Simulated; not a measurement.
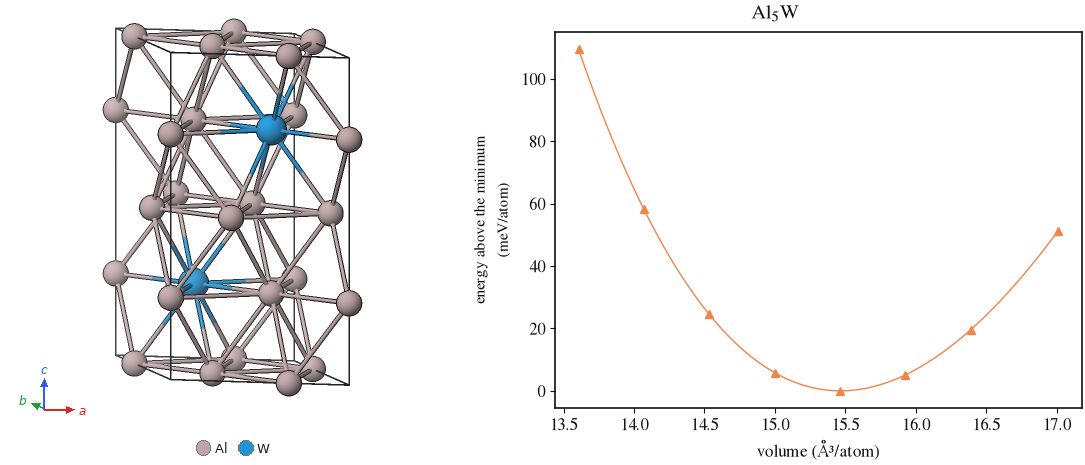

The figure shows the energy above the minimum against volume for Al₅W, space group P6_322 (No. 182). The conventional cell is drawn beside the plot.

Structure:
```yaml
crystal:
  lattice:
    - [4.91148, 0.00000, 0.00000]
    - [-2.45574, 4.25347, 0.00000]
    - [0.00000, 0.00000, 8.88153]
  atoms:
    - { symbol: Al, position: [0.00000, 0.00000, 0.75000] }
    - { symbol: Al, position: [0.00000, 0.00000, 0.25000] }
    - { symbol: Al, position: [0.33333, 0.66667, 0.75000] }
    - { symbol: Al, position: [0.66667, 0.33333, 0.25000] }
    - { symbol: Al, position: [0.33808, 0.33808, 0.00000] }
    - { symbol: Al, position: [0.00000, 0.33808, 0.50000] }
    - { symbol: Al, position: [0.33808, 0.00000, 0.50000] }
    - { symbol: Al, position: [0.66192, 0.00000, 0.00000] }
    - { symbol: Al, position: [0.00000, 0.66192, 0.00000] }
    - { symbol: Al, position: [0.66192, 0.66192, 0.50000] }
    - { symbol: W, position: [0.33333, 0.66667, 0.25000] }
    - { symbol: W, position: [0.66667, 0.33333, 0.75000] }
```

Computed with an electronic-structure code: third-order Birch-Murnaghan fit to density functional energies at scaled volumes of the given relaxed cell, shape and atoms relaxed at each volume (as far as symmetry leaves them free); energies count from the fitted minimum; plane waves with PAW datasets, Γ-centred k mesh. Level: PBE, no spin polarisation.

wave cutoff 420 eV; k mesh 9×9×4; occupations Gaussian; smearing width 0.1 eV.

From this curve and the settings, what does the calculation give for the pressure at the same points?

The pressure falls from 21.08 GPa at volume 13.606 Å³/atom to −9.74 GPa at 17.008 Å³/atom, and changes sign near 15.46 Å³/atom.

```
volume (Å³/atom)  pressure (GPa)
          13.606           21.08
          14.070           14.51
          14.534            8.91
          14.998            4.12
          15.462            0.02
          15.926           -3.47
          16.390           -6.45
          17.008           -9.74
```

Wall time of the runs with 12 atoms in the input, where recorded: PBE fixed-volume relaxation (7 runs), 20 to 44 s each; PBE cell relaxation, 57 s. They ran on 2 threads of Intel Xeon 6975P-C (Granite Rapids). Launch command: `dft run input.yaml --threads 2 --pin off --max-ram 5120MiB --backend cpu --events-out ev --progress --plain --runs-dir out`. The times give a sense of scale, and aren't a controlled comparison. The hosts were shared, and the program was a development build.
